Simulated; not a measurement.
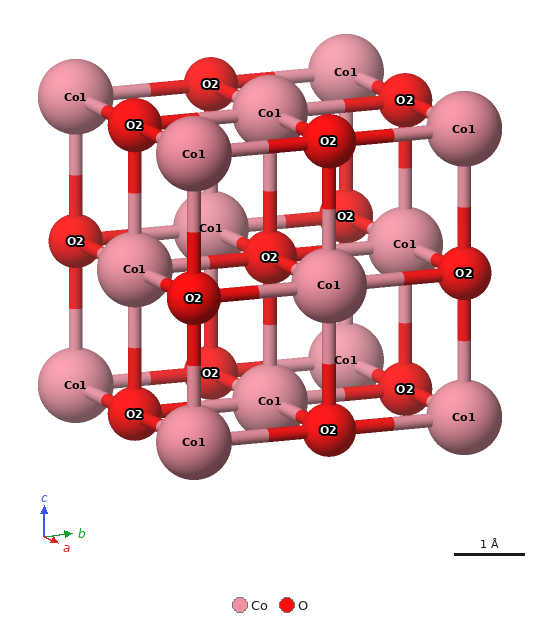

**Figure 1.** The structure (ball-and-stick view of the cell 4 times as large as that of the calculation, set on its symmetry axes, seen slightly off an axis; atoms are numbered from 1 in the order of the input). An atom can appear more than once, as a periodic image.

**CoO: a changed input and its effect**

System: CoO (Fm-3m, 2 atoms in the cell).
Method of run A: DFT PBE without spin polarisation, scalar-relativistic, plane waves, PAW, no spin polarisation.

The structure derives from an entry of the Crystallography Open Database. Text and figures count atoms from 1; the logs count them from 0 in places.

## The input, run A
```yaml
crystal:
  lattice:
    - [0.0, 2.1315, 2.1315]
    - [2.1315, 0.0, 2.1315]
    - [2.1315, 2.1315, 0.0]
  atoms:
    - { symbol: Co, position: [0.0, 0.0, 0.0] }
    - { symbol: O, position: [0.5, 0.5, 0.5] }
basis:
  ecutwfc: 420
  ecutrho_ratio: 4
kpoints:
  mp_grid: { grid: [14, 14, 14] }
hamiltonian:
  xc: pbe
scf:
  occupations: { method: gaussian, width: 0.05 }
output:
  forces: true
  stress: true
  eigenvalues: true
```

Command:
```bash
dft run input.yaml --threads 1 --pin off --max-ram 2560MiB --backend cpu --events-out ev --progress --plain --runs-dir out
```

Hardware: 1 thread of Intel Xeon @ 2.50GHz (Skylake/Cascade Lake), 64 GiB of memory available, shared host.

## Output, shortened to warnings, some set-up lines, iterations and results (run A)
```
Basis set: ecut = 420 eV, 339 PW (Γ), exchange–correlation on 48×48×48 points (8 copies of the dense FFT grid, shifted against one another)
Symmetry: 48 space group operations
k-points: 104 of 2744
Initial density: superposition of atomic densities (neutral atoms: chi_scale 0, normalization atom), corrected by the library's trained network
[...]
SCF iter   1: F=—  HF=-5691.603121 eV  |F-HF|=—  |Δ(HF+E_count)|=         —  Δρ=1.10e-2  dr2=7.38e-3  ethr=1.77e-3  ⟨swp⟩=5.1  Hψ=7141  notcnv=0
SCF iter   2: F=—  HF=-5691.603151 eV  |F-HF|=—  |Δ(HF+E_count)|=   2.92e-5  Δρ=6.28e-3  dr2=2.95e-3  ethr=3.21e-5  ⟨swp⟩=1.2  Hψ=2528  notcnv=0
SCF iter   3: F=—  HF=-5691.602920 eV  |F-HF|=—  |Δ(HF+E_count)|=   2.31e-4  Δρ=8.55e-4  dr2=7.25e-5  ethr=1.28e-5  ⟨swp⟩=1.0  Hψ=1632  notcnv=0
SCF iter   4: F=—  HF=-5691.602914 eV  |F-HF|=—  |Δ(HF+E_count)|=   5.92e-6  Δρ=2.25e-4  dr2=3.95e-6  ethr=3.15e-7  ⟨swp⟩=2.0  Hψ=2590  notcnv=0
SCF iter   5: F=—  HF=-5691.602915 eV  |F-HF|=—  |Δ(HF+E_count)|=   4.72e-7  Δρ=6.45e-5  dr2=2.60e-7  ethr=1.72e-8  ⟨swp⟩=2.0  Hψ=2209  notcnv=0
SCF iter   6: F=-5691.602915 eV  HF=-5691.602915 eV  |F-HF|=1.81e-9  |Δ(HF+E_count)|=   1.32e-7  Δρ=5.31e-6  dr2=1.60e-9  ethr=4.35e-10  ⟨swp⟩=5.6  Hψ=7381  notcnv=0
SCF 1 converged in 6 iterations: F = -5691.602915 eV  dr2 = 1.60e-9
SCF converged after 6 iterations
Free energy (F): -5691.602915 eV
Harris-Foulkes:  -5691.602915 eV  (|F-HF|=1.81e-9)
Internal energy: -5691.599353 eV  (E = F + TS)
E sigma→0 (E₀):  -5691.601134 eV
Entropy (-TS):   -0.003561 eV (-1.781 meV/atom)
Fermi energy:    13.637151 eV
--- Per-component energies (eV) ---
  E_band       = -299.608628
  E_kinetic    = 618.717576
  E_local      = -3445.675094  (includes V_loc(G=0)·N_el)
  E_nonlocal   = 514.672015
  E_hartree    = 1418.518308
  E_xc         = -228.399286
  E_vxc        = -293.514939  (∫ρ·V_xc dr)
  E_paw        = -1677.370341  (= ΣΔE_a)
  E_vpaw       = -530.848081  (= ΣTr[D̂ρ^β])
  E_aug_tail   = 0.002535  (compensation charges beyond the density's cutoff)
  E_ewald      = -2892.065066
  E_smearing   = -0.003561  (= −TS)
  E_closure    = -0.000000  (closes the sum)
  Σ components = -5691.602915   (vs F -5691.602915, Δ=0.00e0)
--- Forces (eV/Å), atoms counted from 1 ---
  atom   1  Co    -0.00000000    -0.00000000    -0.00000000
  atom   2  O      0.00000000    -0.00000000    -0.00000000
  max |Σ_I F_I| component: 7.23e-30 eV/Å
--- Stress (GPa, compression-positive) ---
      -19.922923       0.000000       0.000000
        0.000000     -19.922923      -0.000000
        0.000000      -0.000000     -19.922923
  P = ⅓ Tr σ = -19.9229 GPa (-199.229 kbar)
```

For run B the input was changed thus:
```diff
-    - [0.0, 2.1315, 2.1315]
-    - [2.1315, 0.0, 2.1315]
-    - [2.1315, 2.1315, 0.0]
+    - [0.0, 2.0579406233, 2.0579406233]
+    - [2.0579406233, 0.0, 2.0579406233]
+    - [2.0579406233, 2.0579406233, 0.0]
```

What does this change do to the results?

With the same functional and potentials, run B lies 72.5 meV per atom lower. The pressure goes from −19.92 to −2.22 GPa. The volume per atom goes from 9.68 to 8.72 Å³. The number of SCF iterations is the same. The plane waves at Γ go from 339 to 331.

## Output, shortened to warnings, some set-up lines, iterations and results (run B)
```
Basis set: ecut = 420 eV, 331 PW (Γ), exchange–correlation on 40×40×40 points (8 copies of the dense FFT grid, shifted against one another)
Symmetry: 48 space group operations
k-points: 104 of 2744
Initial density: superposition of atomic densities (neutral atoms: chi_scale 0, normalization atom), corrected by the library's trained network
[...]
SCF iter   1: F=—  HF=-5691.747120 eV  |F-HF|=—  |Δ(HF+E_count)|=         —  Δρ=5.17e-3  dr2=6.51e-4  ethr=1.77e-3  ⟨swp⟩=5.0  Hψ=7114  notcnv=0
SCF iter   2: F=—  HF=-5691.747792 eV  |F-HF|=—  |Δ(HF+E_count)|=   6.72e-4  Δρ=2.81e-3  dr2=2.02e-4  ethr=2.83e-6  ⟨swp⟩=2.1  Hψ=3688  notcnv=0
SCF iter   3: F=—  HF=-5691.747899 eV  |F-HF|=—  |Δ(HF+E_count)|=   1.07e-4  Δρ=4.00e-4  dr2=1.36e-5  ethr=8.77e-7  ⟨swp⟩=2.0  Hψ=2356  notcnv=0
SCF iter   4: F=—  HF=-5691.747939 eV  |F-HF|=—  |Δ(HF+E_count)|=   4.03e-5  Δρ=1.13e-4  dr2=1.68e-6  ethr=5.92e-8  ⟨swp⟩=2.0  Hψ=2604  notcnv=0
SCF iter   5: F=—  HF=-5691.747939 eV  |F-HF|=—  |Δ(HF+E_count)|=   2.15e-7  Δρ=4.45e-5  dr2=1.03e-7  ethr=7.29e-9  ⟨swp⟩=1.2  Hψ=1750  notcnv=0
SCF iter   6: F=-5691.747939 eV  HF=-5691.747939 eV  |F-HF|=3.84e-9  |Δ(HF+E_count)|=   1.87e-8  Δρ=1.11e-5  dr2=5.63e-9  ethr=4.35e-10  ⟨swp⟩=4.8  Hψ=5950  notcnv=0
SCF 1 converged in 6 iterations: F = -5691.747939 eV  dr2 = 5.63e-9
SCF converged after 6 iterations
Free energy (F): -5691.747939 eV
Harris-Foulkes:  -5691.747939 eV  (|F-HF|=3.84e-9)
Internal energy: -5691.745282 eV  (E = F + TS)
E sigma→0 (E₀):  -5691.746611 eV
Entropy (-TS):   -0.002657 eV (-1.329 meV/atom)
Fermi energy:    15.891249 eV
--- Per-component energies (eV) ---
  E_band       = -256.799789
  E_kinetic    = 623.197255
  E_local      = -3285.706643  (includes V_loc(G=0)·N_el)
  E_nonlocal   = 515.052649
  E_hartree    = 1359.013030
  E_xc         = -229.776732
  E_vxc        = -295.440475  (∫ρ·V_xc dr)
  E_paw        = -1678.087901  (= ΣΔE_a)
  E_vpaw       = -531.934122  (= ΣTr[D̂ρ^β])
  E_aug_tail   = 0.002586  (compensation charges beyond the density's cutoff)
  E_ewald      = -2995.439527
  E_smearing   = -0.002657  (= −TS)
  E_closure    = 0.000000  (closes the sum)
  Σ components = -5691.747939   (vs F -5691.747939, Δ=0.00e0)
--- Forces (eV/Å), atoms counted from 1 ---
  atom   1  Co    -0.00000000     0.00000000    -0.00000000
  atom   2  O      0.00000000    -0.00000000    -0.00000000
  max |Σ_I F_I| component: 7.76e-30 eV/Å
--- Stress (GPa, compression-positive) ---
       -2.221580       0.000000       0.000000
        0.000000      -2.221580       0.000000
        0.000000      -0.000000      -2.221580
  P = ⅓ Tr σ = -2.2216 GPa (-22.216 kbar)
```

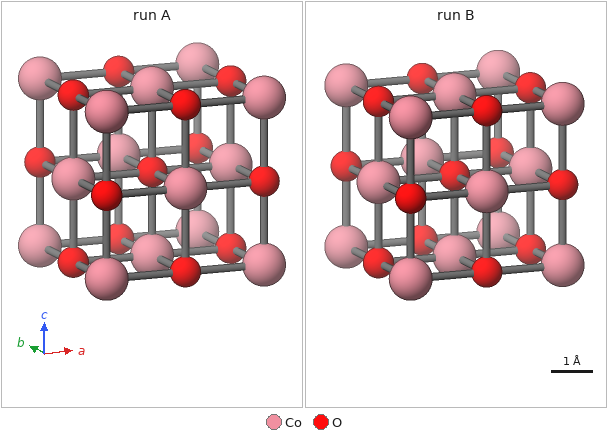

**Figure 2.** The two input geometries at one scale (ball-and-stick view of the cell 4 times as large as that of the calculation, set on its symmetry axes, seen slightly off an axis). The atoms keep their places relative to the cell (all moves are under 0.005 Å). The volume changes by −10.0 %, with a = b = c 4.263 → 4.116 Å (−3.5 %). Among the contacts that change: Co–O 2.131 → 2.058 Å.

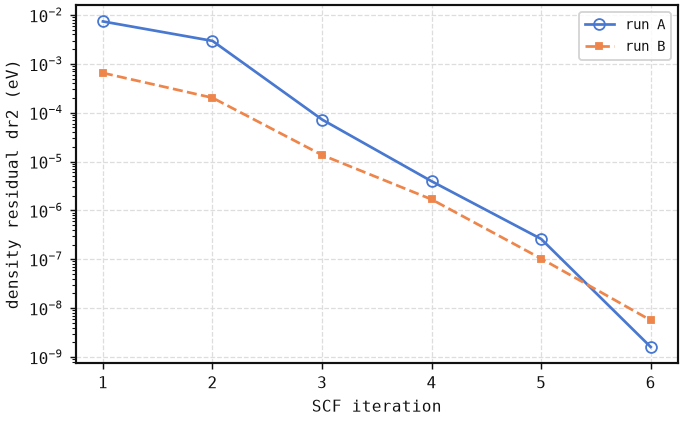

**Figure 3.** Convergence of the two runs: density residual dr2 against the SCF iteration. Run A takes 6 iterations in all, and run B takes 6.

## The two runs side by side

```tsv
quantity	run A	run B
outcome	converged	converged
free energy per atom (eV)	−2845.8015	−2845.8740
energy per atom, smearing taken to zero (eV)	−2845.8006	−2845.8733
gap on the mesh (eV)	0.00	0.00
pressure (GPa)	−19.92	−2.22
volume per atom (Å³)	9.68	8.72
largest force (eV/Å)	0.000	0.000
SCF iterations	6	6
irreducible k-points	104	104
plane waves at Γ	339	331
wall time (shared host)	2 s	1.7 s
```

For both runs: The run has no spin polarisation, so a magnetic state may lie lower. For run A: The cell is under a tension of 19.9 GPa at this level, so it is not at its volume of zero pressure.
